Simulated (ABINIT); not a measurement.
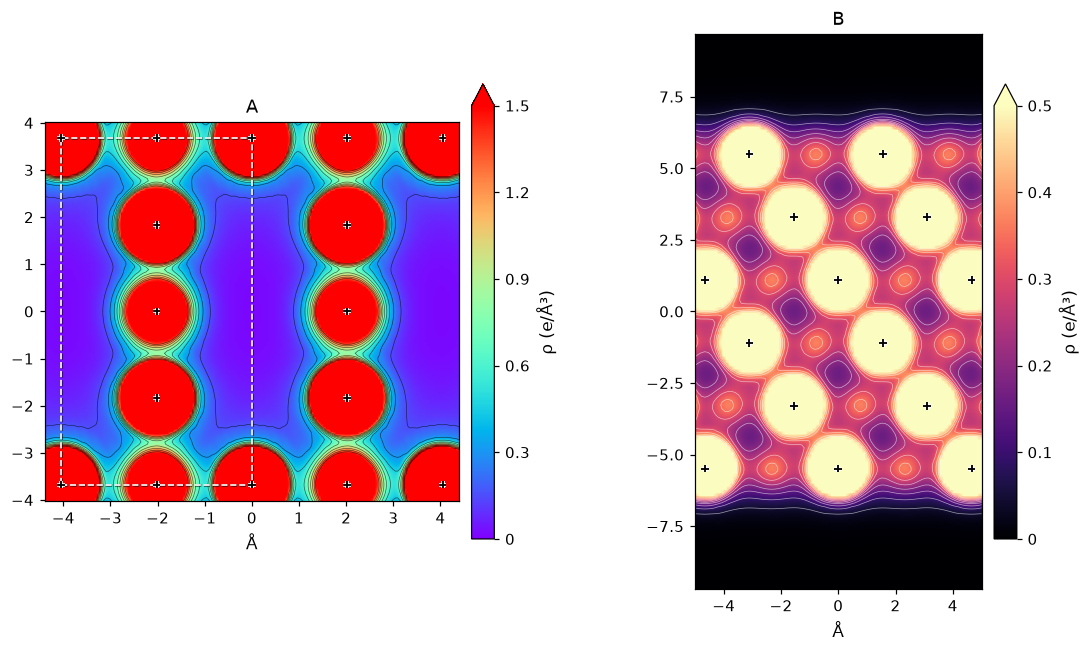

The valence pseudo-density of 2 systems, each on a plane through atoms (crosses mark nuclei in the plane).

Level of theory: ABINIT, Kohn-Sham DFT of a periodic cell, PBE, JTH PAW PBE v2.0.

System 1: Cu3O2, the (100) plane of the conventional cell. Space group I4/mmm; a cell that goes back to a database of computed crystals (as listed there, or changed since), not necessarily the ambient phase.

```
CELL_PARAMETERS angstrom
4.04596 0.00000 0.00000
0.00000 4.04596 0.00000
0.00000 0.00000 7.34723
ATOMIC_POSITIONS crystal
Cu 0.00000 0.00000 0.00000
Cu 0.50000 0.50000 0.50000
Cu 0.00000 0.50000 0.25000
Cu 0.50000 0.00000 0.75000
Cu 0.50000 0.00000 0.25000
Cu 0.00000 0.50000 0.75000
O 0.00000 0.50000 0.00000
O 0.50000 0.00000 0.50000
O 0.50000 0.00000 0.00000
O 0.00000 0.50000 0.50000
```

System 2: Rh (slab), the (110) plane of the calculation cell, a cut from vacuum to vacuum. 

```
Rh
1.0
     2.68920    0.00000    0.00000
    -1.34460    2.32891    0.00000
     0.00000    0.00000   25.97860
Rh
6
Direct
  0.66667 0.33333 0.28870
  0.33333 0.66667 0.37322
  0.00000 0.00000 0.45774
  0.66667 0.33333 0.54226
  0.33333 0.66667 0.62678
  0.00000 0.00000 0.71130
```

### Match each panel to its system.

Panel A is system 1, Cu3O2: the plane holds Cu and O. Cu–O (1.84 Å): the density is about 0.85 e/Å³ at the midpoint. Panel B is system 2, Rh: the plane holds Rh. Rh–Rh (2.69 Å): ρ is about 0.37 e/Å³ halfway.

Time and hardware: of two timed runs behind this, the shorter took 2.3 min of wall time and the longer 4.4 min, on 4 MPI ranks of Arm Neoverse V2. Among them: PBE band structure, 4.4 min. Launch command: `mpirun --bind-to none -np 4 abinit run.abi > log 2>&1`. The hosts were shared, so the times are rough.
